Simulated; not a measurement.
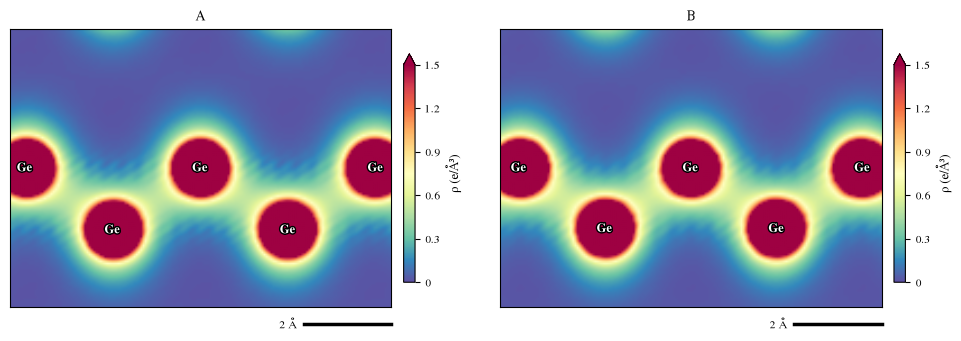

Ge. The valence charge density (pseudo) of two cells that differ in size, on the (11̄0) plane of each (indices in the axes of the calculation cell), at one length scale and on one colour scale; one has 21.3 and the other 22.6 Å³ an atom.

These are results of Kohn-Sham DFT of a periodic cell, RPBE with D4, built-in PAW, not measurements.

In a PAW calculation such maps are meaningful between the atoms, not at the nuclei.

The larger cell:

```
Ge
1.0
     0.00000    2.82891    2.82891
     2.82891    0.00000    2.82891
     2.82891    2.82891    0.00000
Ge
2
Cartesian
  4.2434 4.2434 4.2434
  2.8289 2.8289 2.8289
```

The smaller cell: a = 3.919 Å, b = 3.919 Å, c = 3.919 Å, α = 60.00°, β = 60.00°, γ = 60.00°.

Q: Which is the denser cell? Describe the effect of the change.

A: Panel B is the smaller cell, by 6 % in volume. From the larger cell to the smaller, the shortest Ge–Ge contact goes from 2.45 to 2.40 Å, and the density at its midpoint from 0.51 to 0.55 e/Å³; the pressure goes from 0.5 to 6 GPa.

Timing: two timed runs behind this (RPBE+D4 single point; inputs of 2 atoms) took 0.91 s of wall time each, on 2 threads of AMD EPYC 7B13 (Zen 3). Launch command: `dft run input.yaml --threads 2 --pin off --max-ram 5120MiB --backend cpu --events-out ev --progress --plain --runs-dir out`. The hosts were shared, and the program was a development build.
